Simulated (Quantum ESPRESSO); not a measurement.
# BaTiO3 (R3m) in Quantum ESPRESSO: notebook

Runs on BaTiO3. Level: LDA. Tasks: phonons.

Program: Quantum ESPRESSO 7.5. These are calculated values, not measurements. Logs are shortened: lines on timing, memory, paths and dates and some standing lists are left out, and cuts for length are marked.

### 1 The crystal as given

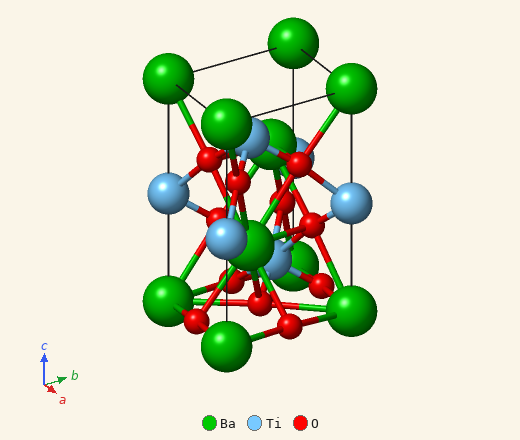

The structure, seen slightly off an axis (barium green, titanium blue, oxygen red).

### 2 Phonons, LDA

pw.in reads:

```
&CONTROL
  calculation = 'scf'
  prefix = 'pwscf'
  outdir = './tmp'
  pseudo_dir = './pseudo'
  tprnfor = .true.
  tstress = .true.
  disk_io = 'low'
/
&SYSTEM
  ibrav = 0
  celldm(1) = 8
  nat = 5
  ntyp = 3
  ecutwfc = 45
  ecutrho = 360
  nbnd = 28
  occupations = 'smearing'
  smearing = 'fd'
  degauss = 0.00367493
/
&ELECTRONS
  conv_thr = 1d-09
  electron_maxstep = 120
  mixing_beta = 0.5
/
ATOMIC_SPECIES
Ba   137.3270 ba_lda_v1.uspp.F.UPF
Ti    47.8670 ti_lda_v1.4.uspp.F.UPF
O     15.9990 o_lda_v1.2.uspp.F.UPF
CELL_PARAMETERS alat
  0.6678685679735   0.3855940974892   0.5476410939078
 -0.6678685679735   0.3855940974892   0.5476410939078
  0.0000000000000  -0.7711881950020   0.5476410939078
ATOMIC_POSITIONS crystal
Ba     0.0000000000    0.0000000000    0.0000000000
Ti     0.4845000000    0.4845000000    0.4845000000
O      0.5086000000    0.0175000000    0.5086000000
O      0.0175000000    0.5086000000    0.5086000000
O      0.5086000000    0.5086000000    0.0175000000
K_POINTS automatic
4 4 4 1 1 1
```

relax.in reads:

```
&CONTROL
  calculation = 'relax'
  prefix = 'pwscf'
  outdir = './tmp'
  pseudo_dir = './pseudo'
  tprnfor = .true.
  tstress = .true.
  disk_io = 'low'
  nstep = 40
  forc_conv_thr = 0.0001
  etot_conv_thr = 1d-06
/
&SYSTEM
  ibrav = 0
  celldm(1) = 8
  nat = 5
  ntyp = 3
  ecutwfc = 45
  ecutrho = 360
  nbnd = 28
  occupations = 'smearing'
  smearing = 'fd'
  degauss = 0.00367493
/
&ELECTRONS
  conv_thr = 1d-09
  electron_maxstep = 120
  mixing_beta = 0.5
/
&IONS
  ion_dynamics = 'bfgs'
/
ATOMIC_SPECIES
Ba   137.3270 ba_lda_v1.uspp.F.UPF
Ti    47.8670 ti_lda_v1.4.uspp.F.UPF
O     15.9990 o_lda_v1.2.uspp.F.UPF
CELL_PARAMETERS alat
  0.6678685679686   0.3855940974960   0.5476410939106
 -0.6678685679686   0.3855940974960   0.5476410939106
 -0.0000000000000  -0.7711881950038   0.5476410939023
ATOMIC_POSITIONS crystal
Ba     0.0000000000    0.0000000000    0.0000000000
Ti     0.4845000000    0.4845000000    0.4845000000
O      0.5086000000    0.0175000000    0.5086000000
O      0.0175000000    0.5086000000    0.5086000000
O      0.5086000000    0.5086000000    0.0175000000
K_POINTS automatic
4 4 4 1 1 1
```

scf2.in reads:

```
&CONTROL
  calculation = 'scf'
  prefix = 'pwscf'
  outdir = './tmp'
  pseudo_dir = './pseudo'
  tprnfor = .true.
  tstress = .true.
  disk_io = 'low'
/
&SYSTEM
  ibrav = 0
  celldm(1) = 8
  nat = 5
  ntyp = 3
  ecutwfc = 45
  ecutrho = 360
  nbnd = 28
  occupations = 'fixed'
/
&ELECTRONS
  conv_thr = 1d-13
  electron_maxstep = 120
  mixing_beta = 0.5
  startingpot = 'file'
  startingwfc = 'file'
/
ATOMIC_SPECIES
Ba   137.3270 ba_lda_v1.uspp.F.UPF
Ti    47.8670 ti_lda_v1.4.uspp.F.UPF
O     15.9990 o_lda_v1.2.uspp.F.UPF
CELL_PARAMETERS alat
  0.6678685679686   0.3855940974960   0.5476410939106
 -0.6678685679686   0.3855940974960   0.5476410939106
 -0.0000000000000  -0.7711881950038   0.5476410939023
ATOMIC_POSITIONS crystal
Ba    -0.0027210408   -0.0027210408   -0.0027210408
Ti     0.4855501301    0.4855501301    0.4855501301
O      0.5092657862    0.0178393382    0.5092657862
O      0.0178393382    0.5092657862    0.5092657862
O      0.5092657862    0.5092657862    0.0178393382
K_POINTS automatic
4 4 4 1 1 1
```

ph.in reads:

```
phonons of BaTiO3
&INPUTPH
  prefix = 'pwscf'
  outdir = './tmp'
  tr2_ph = 1d-18
  fildyn = 'dyn'
  niter_ph = 90
  alpha_mix(1) = 0.7
  epsil = .true.
/
0.0000000000 0.0000000000 0.0000000000
```

dynmat.in reads:

```
&INPUT
  fildyn = 'dyn'
  asr = 'crystal'
  lperm = .true.
  filout = 'dynmat.disp'
  fileig = 'dynmat.eig'
/
```

dynmat_lo.in reads:

```
&INPUT
  fildyn = 'dyn'
  asr = 'crystal'
  filout = 'dynmat_lo.disp'
  fileig = 'dynmat_lo.eig'
  q(1) = 0
  q(2) = 0
  q(3) = 1
/
```

Potentials or basis: GBRV 1.5 LDA.

Command:

```console
$ OMP_NUM_THREADS=1 mpirun -n 4 pw.x -nk 2 -in pw.in > pw.out
$ OMP_NUM_THREADS=1 mpirun -n 4 pw.x -nk 2 -in relax.in > relax.out
$ OMP_NUM_THREADS=1 mpirun -n 4 pw.x -nk 2 -in scf2.in > scf2.out
$ OMP_NUM_THREADS=1 mpirun -n 4 ph.x -nk 2 -in ph.in > ph.out
$ OMP_NUM_THREADS=1 mpirun -n 1 dynmat.x -in dynmat.in > dynmat.out
$ OMP_NUM_THREADS=1 mpirun -n 1 dynmat.x -in dynmat_lo.in > dynmat_lo.out
```

pw.out:

```text
This program is part of the open-source Quantum ESPRESSO suite
     for quantum simulation of materials; please cite
[... 6 lines left out ...]
     using ibrav=0 with symmetry is DISCOURAGED, use correct ibrav instead

     K-points division:     npool     =       2
     Subspace diagonalization in iterative solution of the eigenvalue problem:
     a serial algorithm will be used

     --------------------
     sticks:   dense  smooth     PW     G-vecs:    dense   smooth      PW
     Min         820     412    120                24958     8829    1393
     Max         821     413    121                24959     8830    1396
     Sum        1641     825    241                49917    17659    2789

     Using Slab Decomposition

     bravais-lattice index     =            0
     lattice parameter (alat)  =       8.0000  a.u.
     unit-cell volume          =     433.2501 (a.u.)^3
     number of atoms/cell      =            5
     number of atomic types    =            3
     number of electrons       =        40.00
     number of Kohn-Sham states=           28
     kinetic-energy cutoff     =      45.0000  Ry
     charge density cutoff     =     360.0000  Ry
     scf convergence threshold =      1.0E-09
     mixing beta               =       0.5000
     number of iterations used =            8  plain     mixing
     Exchange-correlation= SLA  PZ   NOGX NOGC
                           (   1   1   0   0   0   0   0)

     celldm(1)=   8.000000  celldm(2)=   0.000000  celldm(3)=   0.000000
     celldm(4)=   0.000000  celldm(5)=   0.000000  celldm(6)=   0.000000

     crystal axes: (cart. coord. in units of alat)
               a(1) = (   0.667869   0.385594   0.547641 )
               a(2) = (  -0.667869   0.385594   0.547641 )
               a(3) = (   0.000000  -0.771188   0.547641 )

     reciprocal axes: (cart. coord. in units 2 pi/alat)
               b(1) = (  0.748650  0.432233  0.608671 )
               b(2) = ( -0.748650  0.432233  0.608671 )
               b(3) = (  0.000000 -0.864467  0.608671 )

     PseudoPot. # 1 for Ba read from file:
     ba_lda_v1.uspp.F.UPF
     Pseudo is Ultrasoft + core correction, Zval = 10.0
     Generated by new atomic code, or converted to UPF format
     Using radial grid of  907 points,  7 beta functions with:
                l(1) =   0
                l(2) =   0
                l(3) =   1
                l(4) =   1
                l(5) =   2
                l(6) =   2
                l(7) =   3
     Q(r) pseudized with  6 coefficients,  rinner =    1.700   1.700   1.700
                                                       1.700   1.700   1.700
                                                       1.700

     PseudoPot. # 2 for Ti read from file:
     ti_lda_v1.4.uspp.F.UPF
     Pseudo is Ultrasoft + core correction, Zval = 12.0
     Generated by new atomic code, or converted to UPF format
     Using radial grid of  851 points,  6 beta functions with:
                l(1) =   0
                l(2) =   0
                l(3) =   1
                l(4) =   1
                l(5) =   2
                l(6) =   2
     Q(r) pseudized with  6 coefficients,  rinner =    1.000   1.000   1.000
                                                       1.000   1.000

     PseudoPot. # 3 for O  read from file:
     o_lda_v1.2.uspp.F.UPF
     Pseudo is Ultrasoft + core correction, Zval =  6.0
     Generated by new atomic code, or converted to UPF format
     Using radial grid of  737 points,  5 beta functions with:
                l(1) =   0
                l(2) =   0
                l(3) =   1
                l(4) =   1
                l(5) =   2
     Q(r) pseudized with  8 coefficients,  rinner =    0.900   0.900   0.900
                                                       0.900   0.900

     atomic species   valence    mass     pseudopotential
     Ba               10.00   137.32700     Ba( 1.00)
     Ti               12.00    47.86700     Ti( 1.00)
     O                 6.00    15.99900     O ( 1.00)

      6 Sym. Ops. (no inversion) found

   Cartesian axes

     site n.     atom                  positions (alat units)
         1        Ba     tau(   1) = (   0.0000000   0.0000000   0.0000000  )
         2        Ti     tau(   2) = (  -0.0000000  -0.0000000   0.7959963  )
         3        O      tau(   3) = (   0.3279903  -0.1893653   0.5666442  )
         4        O      tau(   4) = (  -0.3279903  -0.1893653   0.5666442  )
         5        O      tau(   5) = (   0.0000000   0.3787305   0.5666442  )

     number of k points=    10  Fermi-Dirac smearing, width (Ry)=  0.0037
                       cart. coord. in units 2pi/alat
        k(    1) = (   0.0000000   0.0000000   0.2282517), wk =   0.0625000
        k(    2) = (   0.0000000  -0.2161167   0.3804195), wk =   0.1875000
        k(    3) = (   0.0000000   0.4322334  -0.0760839), wk =   0.1875000
        k(    4) = (   0.0000000   0.2161167   0.0760839), wk =   0.1875000
        k(    5) = (  -0.1871626  -0.1080584   0.5325873), wk =   0.1875000
        k(    6) = (  -0.1871626   0.5402918   0.0760839), wk =   0.3750000
        k(    7) = (  -0.1871626   0.3241751   0.2282517), wk =   0.3750000
        k(    8) = (   0.3743251   0.2161167  -0.3804195), wk =   0.1875000
        k(    9) = (  -0.0000000   0.0000000   0.6847550), wk =   0.0625000
        k(   10) = (  -0.0000000   0.6483502   0.2282517), wk =   0.1875000

     Dense  grid:    49917 G-vectors     FFT dimensions: (  45,  45,  45)

     Smooth grid:    17659 G-vectors     FFT dimensions: (  36,  36,  36)

     Check: negative core charge=   -0.000007

     Initial potential from superposition of free atoms

     starting charge      38.9872, renormalised to      40.0000

     negative rho (up, down):  1.008E-01 0.000E+00
     Starting wfcs are   35 randomized atomic wfcs

     Self-consistent Calculation

     iteration #  1     ecut=    45.00 Ry     beta= 0.50
     Davidson diagonalization with overlap
     ethr =  1.00E-02,  avg # of iterations =  2.0

     negative rho (up, down):  9.520E-02 0.000E+00

     total energy              =    -286.92622042 Ry
     estimated scf accuracy    <       0.68489024 Ry

     iteration #  2     ecut=    45.00 Ry     beta= 0.50
     Davidson diagonalization with overlap
     ethr =  1.71E-03,  avg # of iterations =  2.0

     negative rho (up, down):  9.376E-02 0.000E+00

     total energy              =    -286.83404649 Ry
     estimated scf accuracy    <       2.10901160 Ry

     iteration #  3     ecut=    45.00 Ry     beta= 0.50
     Davidson diagonalization with overlap
     ethr =  1.71E-03,  avg # of iterations =  2.0

     negative rho (up, down):  9.215E-02 0.000E+00

     total energy              =    -287.20378251 Ry
     estimated scf accuracy    <       0.08090510 Ry

     iteration #  4     ecut=    45.00 Ry     beta= 0.50
     Davidson diagonalization with overlap
     ethr =  2.02E-04,  avg # of iterations =  1.8
[... 37 lines left out ...]
     negative rho (up, down):  8.987E-02 0.000E+00

     total energy              =    -287.20716035 Ry
     estimated scf accuracy    <       0.00000003 Ry

     iteration #  9     ecut=    45.00 Ry     beta= 0.50
     Davidson diagonalization with overlap
     ethr =  8.16E-11,  avg # of iterations =  3.0

     negative rho (up, down):  8.987E-02 0.000E+00

     total energy              =    -287.20716035 Ry
     estimated scf accuracy    <       0.00000006 Ry

     iteration # 10     ecut=    45.00 Ry     beta= 0.50
     Davidson diagonalization with overlap
     ethr =  8.16E-11,  avg # of iterations =  2.0

     negative rho (up, down):  8.987E-02 0.000E+00

     End of self-consistent calculation

          k = 0.0000 0.0000 0.2283 (  2202 PWs)   bands (ev):

   -45.6519 -22.2560 -22.2560 -22.2481 -14.5977  -6.5160  -5.8064  -5.8064
     0.1909   0.1909   0.4511   7.1692   7.5379   7.5379   8.0796   8.0796
     8.6483   8.9928   9.3558   9.3558  12.6974  12.6974  12.7286  15.0841
    15.0841  15.7867  15.7867  17.9005

          k = 0.0000-0.2161 0.3804 (  2203 PWs)   bands (ev):

   -45.6513 -22.2909 -22.2543 -22.2484 -14.5199  -6.5886  -5.7621  -5.6513
     0.2055   0.3315   0.5667   6.2192   7.0693   7.2721   7.3784   7.6834
     8.4044   8.8308   8.9914   9.0476  12.8118  13.5764  13.6162  15.0442
    16.3283  16.9985  17.4342  18.6706

          k = 0.0000 0.4322-0.0761 (  2206 PWs)   bands (ev):

   -45.6513 -22.2910 -22.2543 -22.2483 -14.5193  -6.5913  -5.7622  -5.6520
     0.2068   0.3227   0.5868   6.1826   6.9444   7.2958   7.5404   7.6645
     8.4059   8.7655   9.0463   9.0738  12.7986  13.5166  13.6105  15.0609
    16.3448  16.9856  17.4295  18.6568

          k = 0.0000 0.2161 0.0761 (  2208 PWs)   bands (ev):

   -45.6519 -22.2567 -22.2560 -22.2474 -14.5971  -6.5183  -5.8076  -5.8065
     0.1922   0.1936   0.4577   7.1414   7.4677   7.5346   8.0880   8.1254
     8.6790   8.8830   9.4142   9.5017  12.5217  12.7042  12.7509  15.0955
    15.1293  15.7660  15.7812  17.8793

          k =-0.1872-0.1081 0.5326 (  2212 PWs)   bands (ev):

   -45.6508 -22.2906 -22.2857 -22.2494 -14.4619  -6.2600  -5.7634  -5.6954
     0.0727   0.1182   0.4729   6.0141   6.3867   6.4819   7.3435   7.4198
     8.0478   8.8598   9.1639   9.6984  13.6627  13.7036  13.9460  15.5167
    17.3597  17.7234  18.2373  18.8105

          k =-0.1872 0.5403 0.0761 (  2213 PWs)   bands (ev):

   -45.6508 -22.2912 -22.2852 -22.2493 -14.4615  -6.2597  -5.7698  -5.6920
     0.0679   0.1235   0.4827   5.9717   6.2556   6.6379   7.2889   7.4645
     8.0644   8.9201   9.1366   9.7022  13.5951  13.6888  13.9608  15.5335
    17.3251  17.7473  18.2147  18.8175

          k =-0.1872 0.3242 0.2283 (  2203 PWs)   bands (ev):

   -45.6513 -22.2909 -22.2546 -22.2480 -14.5195  -6.5885  -5.7632  -5.6534
     0.2085   0.3284   0.5771   6.2003   6.9830   7.2904   7.4076   7.6923
     8.3536   8.8058   9.0156   9.2231  12.6899  13.5198  13.6489  15.0923
    16.3313  16.9843  17.4177  18.6550

          k = 0.3743 0.2161-0.3804 (  2214 PWs)   bands (ev):

   -45.6508 -22.2906 -22.2858 -22.2493 -14.4617  -6.2566  -5.7634  -5.7008
     0.0734   0.1073   0.4916   5.9941   6.3573   6.4913   7.3012   7.4095
     8.0946   8.9615   9.1594   9.6975  13.5349  13.7120  13.9638  15.5627
    17.3362  17.6943  18.1960  18.7975

          k =-0.0000 0.0000 0.6848 (  2224 PWs)   bands (ev):

   -45.6502 -22.2886 -22.2886 -22.2803 -14.4108  -5.8855  -5.6449  -5.6449
    -0.3577  -0.3577  -0.0505   5.9193   6.4798   6.4798   7.1336   7.5451
     7.5451   9.5634   9.5634   9.7640  14.0612  14.1557  14.1557  16.9464
    16.9464  17.5165  17.9623  17.9623

          k =-0.0000 0.6484 0.2283 (  2212 PWs)   bands (ev):

   -45.6502 -22.2891 -22.2886 -22.2798 -14.4105  -5.8789  -5.6535  -5.6450
    -0.3570  -0.3566  -0.0472   5.8675   6.4864   6.5050   7.1138   7.5391
     7.5937   9.5752   9.5952   9.7438  14.0014  14.1668  14.1731  16.8815
    16.9103  17.6295  17.8644  18.0029

     the Fermi energy is    11.1339 ev

!    total energy              =    -287.20716036 Ry
     estimated scf accuracy    <          2.4E-10 Ry
     smearing contrib. (-TS)   =      -0.00000000 Ry
     internal energy E=F+TS    =    -287.20716036 Ry

     The total energy is F=E-TS. E is the sum of the following terms:
     one-electron contribution =     -73.86535881 Ry
     hartree contribution      =      60.52071747 Ry
     xc contribution           =     -67.38912157 Ry
     ewald contribution        =    -206.47339746 Ry

     convergence has been achieved in  10 iterations

     negative rho (up, down):  8.987E-02 0.000E+00

     Forces acting on atoms (cartesian axes, Ry/au):

     atom    1 type  1   force =    -0.00000000    0.00000000   -0.00557821
     atom    2 type  2   force =    -0.00000000   -0.00000000    0.00422660
     atom    3 type  3   force =     0.00045402   -0.00026213    0.00045054
     atom    4 type  3   force =    -0.00045402   -0.00026213    0.00045054
     atom    5 type  3   force =    -0.00000000    0.00052425    0.00045054

     Total force =     0.007100     Total SCF correction =     0.000009

     Computing stress (Cartesian axis) and pressure

     negative rho (up, down):  8.987E-02 0.000E+00
          total   stress  (Ry/bohr**3)                   (kbar)     P=      -47.43
  -0.00032087  -0.00000000  -0.00000000          -47.20       -0.00       -0.00
  -0.00000000  -0.00032087  -0.00000000           -0.00      -47.20       -0.00
  -0.00000000  -0.00000000  -0.00032547           -0.00       -0.00      -47.88

=------------------------------------------------------------------------------=
   JOB DONE.
=------------------------------------------------------------------------------=
```

Wall time 7.5 min (4 MPI ranks of Arm Neoverse V1, shared host); peak memory 0.6 GiB.

What came out:

```
Free energy                                             : -3907.6543 eV
Pressure after relaxing                                 : -4.9 GPa
Electronic dielectric tensor (diagonal)                 : 6.13, 6.13, 5.67
Born charges (mean of the diagonal)                     : Ba +2.79; Ti +6.24; O -3.00 e
Highest phonon frequency at Γ, LO-TO splitting left out : 516 cm⁻¹
Static dielectric tensor (diagonal)                     : 59.46, 59.46, 33.70
```

The path:
```tsv
step	energy change (eV)	largest force (eV/Å)	pressure (GPa)
1	0.0000	0.1434	-4.74
2	-0.0006	0.1182	-4.81
3	-0.0011	0.0911	-4.86
4	-0.0016	0.0514	-4.93
5	-0.0018	0.0212	-4.97
6	-0.0018	0.0204	-4.96
7	-0.0018	0.0155	-4.93
8	-0.0018	0.0069	-4.88
9	-0.0018	0.0012	-4.85
```

Final structure:
```
Ba Ti O
1.0
     2.82737    1.63238    2.31839
    -2.82737    1.63238    2.31839
     0.00000   -3.26476    2.31839
Ba Ti O
1 1 3
Direct
  0.99728 0.99728 0.99728
  0.48555 0.48555 0.48555
  0.50927 0.01784 0.50927
  0.01784 0.50927 0.50927
  0.50927 0.50927 0.01784
```

Levels at points of the mesh, in eV from the valence-band top:
```
           k point  band 16  band 17  band 18  band 19  band 20  band 21  band 22  band 23  band 24  band 25
(0.12, 0.12, 0.12)    -1.69    -1.11    -0.77    -0.40    -0.40     2.92     2.92     2.95     5.30     5.30
```

Phonon frequencies in cm⁻¹ (negative: imaginary):
```tsv
q point	frequencies
(0.000, 0.000, 0.000)	-8 -8 -8 163 163 166 221 221 265 281 294 294 465 465 516
```

Electronic dielectric tensor:
```
6.13 0.00 0.00
0.00 6.13 0.00
0.00 0.00 5.67
```

Born effective charge tensors (e):
atom 1, Ba
```
2.81 0.00 0.00
0.00 2.81 0.00
0.00 0.00 2.76
```
atom 2, Ti
```
6.54 0.00 0.00
0.00 6.54 0.00
0.00 0.00 5.63
```
atom 3, O
```
-3.67  0.97  1.24
 0.97 -2.54 -0.72
 1.05 -0.61 -2.79
```
atom 4, O
```
-3.67 -0.97 -1.24
-0.97 -2.54 -0.72
-1.05 -0.61 -2.79
```
atom 5, O
```
-1.98  0.00  0.00
 0.00 -4.23  1.43
 0.00  1.22 -2.79
```

Optical modes at Γ, degenerate ones joined, polar ones without the macroscopic field:
| cm⁻¹ | components | symmetry | active in | IR intensity, summed ((D/Å)²/amu) |
| --- | --- | --- | --- | --- |
| 164 | 2 | E | IR and Raman | 22.84 |
| 167 | 1 | A1 | IR and Raman | 5.57 |
| 221 | 2 | E | IR and Raman | 112.55 |
| 265 | 1 | A1 | IR and Raman | 43.08 |
| 281 | 1 | A2 | silent | 0.00 |
| 294 | 2 | E | IR and Raman | 0.06 |
| 465 | 2 | E | IR and Raman | 11.96 |
| 516 | 1 | A1 | IR and Raman | 8.09 |

Zone-centre frequencies without and with the macroscopic field along z (cm⁻¹):
```tsv
	optical modes in rising order
without	164 164 167 221 221 265 281 294 294 465 465 516
with the field	164 164 179 221 221 281 294 294 463 465 465 671
```

Static dielectric tensor, electrons and zone-centre modes:
```
59.46  0.00  0.00
 0.00 59.46  0.00
 0.00  0.00 33.70
```

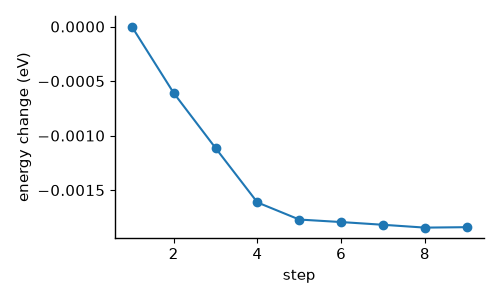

Energy along the run.

Caveat: the cell is more than 3 GPa from zero pressure, which shifts response properties. Spin-orbit coupling is left out, which matters for the levels of Ba.

(Part 1 of 4 ends here.)
